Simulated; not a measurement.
TiPbO3 and related structures: several calculations on one system

## 1. Relaxation

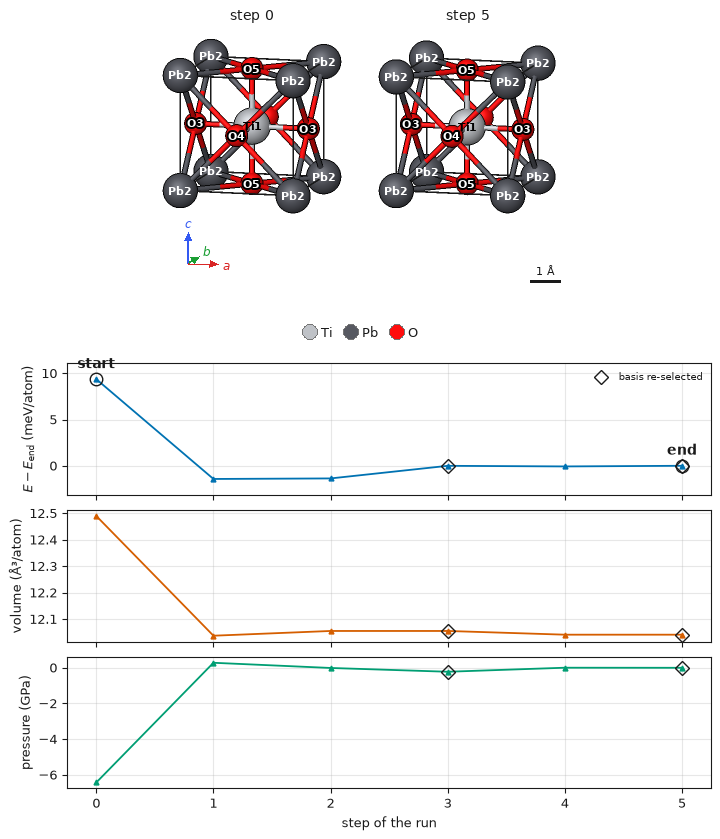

First and last geometry of a relaxation of solid TiPbO3 (set up in Pm-3m), with the history of the run. A ball-and-stick model of the cell of the calculation, seen slightly off an axis.

All numbers below come from an electronic-structure code, DFT PBEsol, scalar-relativistic, plane waves, PAW. Set-up: plane-wave cutoff 420 eV; k-point mesh 8 × 8 × 8; occupations gaussian; smearing width 0.02 eV; no spin polarisation; cell and atoms relaxed; force threshold 0.005 eV/Å; at most 80 steps.

Question: Did the run converge, and what did it change?

Answer: It converged. The atoms keep their places relative to the cell (all moves are under 0.005 Å). Cell: a = b = c 3.967 → 3.919 Å (−1.2 %). Volume −3.6 %. Among the contacts that change: Pb2–O3 2.805 → 2.771 Å, Ti1–O3 1.984 → 1.960 Å. The space group stays Pm-3m (No. 221). Over 3 accepted moves (5 points after the start) the energy falls by 9.4 meV per atom. All forces vanish by symmetry, so only the cell relaxes. The pressure goes from −6.43 to −0.01 GPa. The SCF was repeated twice at an unchanged geometry on a basis and grid sized afresh for the cell, which shifted the energy by 1.4 meV per atom at most. The run took 11 s on 2 threads of Arm Neoverse V2, on a shared host, peak memory 0.39 GiB.

## 2. Relaxation

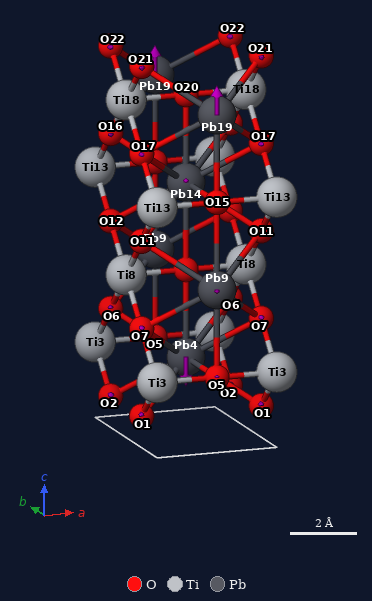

A relaxation of a slab of composition Ti2Pb2O7 (cut from the Pm-3m phase). The starting structure is drawn; purple arrows show the displacements, at their true length.

Style: ball-and-stick. Shown: the cell of the calculation, outlined in the plane, without the vacuum (origin shifted), slightly off an axis.

Case: (1 1 0) slab, atoms relaxed. The slab is the (1 1 0) face of TiPbO3.

All numbers below come from DFT PBEsol, scalar-relativistic, plane waves, PAW. (plane-wave cutoff 420 eV; k-point mesh 7 × 5 × 1; occupations gaussian; smearing width 0.05 eV; no spin polarisation; dipole correction; atoms relaxed in a fixed cell; force threshold 0.02 eV/Å; at most 60 steps)

> What happened in the run?

After 10 geometry steps the energy has fallen by 2.555 eV per cell of the calculation. Largest force component: 3 eV/Å at the start, 0.006 eV/Å at the end. The largest moves, 0.94 Å, are those of Pb atoms. By element the largest moves are Pb 0.94 Å, O 0.15 Å, Ti 0.06 Å. The cell doesn't change. Some distances before and after: O–Pb 2.771 → 3.767 Å, O–Pb 2.771 → 3.447 Å, O–Pb 2.771 → 2.380 Å, O–Pb 2.771 → 2.557 Å. Among the angles between lasting bonds that change: O–Ti–O 90.0° → 101.4°, O–Ti–O 180.0° → 169.8°, O–Ti–O 90.0° → 99.1°.

## 3. A change

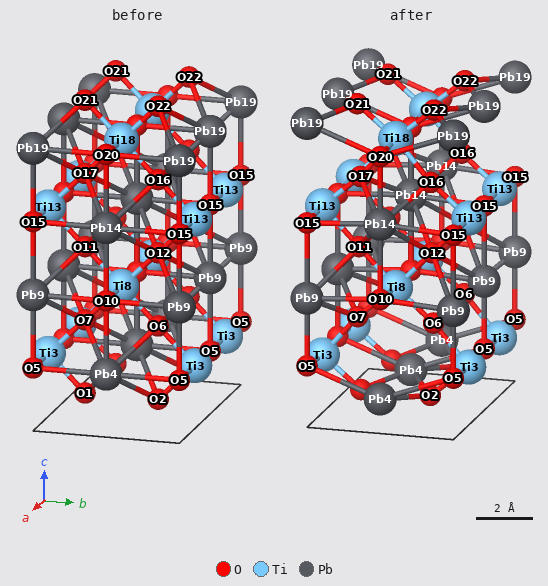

Left: a (1 1 0) slab of TiPbO3 as cut from the relaxed bulk. Right: the same structure after one change, at the same scale. The picture is a ball-and-stick view of the 2 × 1 repeat of the cell, outlined in the plane, without the vacuum, seen slightly off an axis.

The calculation used DFT PBEsol, scalar-relativistic, plane waves, PAW. (plane-wave cutoff 420 eV; occupations gaussian; no spin polarisation) The k-mesh is chosen for each cell (8×8×8, 7×5×1). Smearing widths differ between the runs.

The atoms of the slab are relaxed at the bulk's in-plane cell.

And its effect?

The slab isn't stoichiometric; relaxing it gains 0.942 J/m². The top spacing, between the O2 and TiPbO planes, goes from 1.39 to 0.94 Å (−32.0 %), the bottom one (O2 to TiPbO) from 1.39 to 0.94 Å (−32.0 %). The lattice vectors keep their values. The largest moves relative to the layer's centre, 0.94 Å, are those of Pb4 and Pb19. Pb4 goes along the normal (−c). By element the largest moves are Pb 0.94 Å, O 0.15 Å, Ti 0.06 Å. Some distances before and after: O–Pb 2.771 → 2.380 to 3.767 Å, O–Ti 1.960 → 1.881 to 2.049 Å.
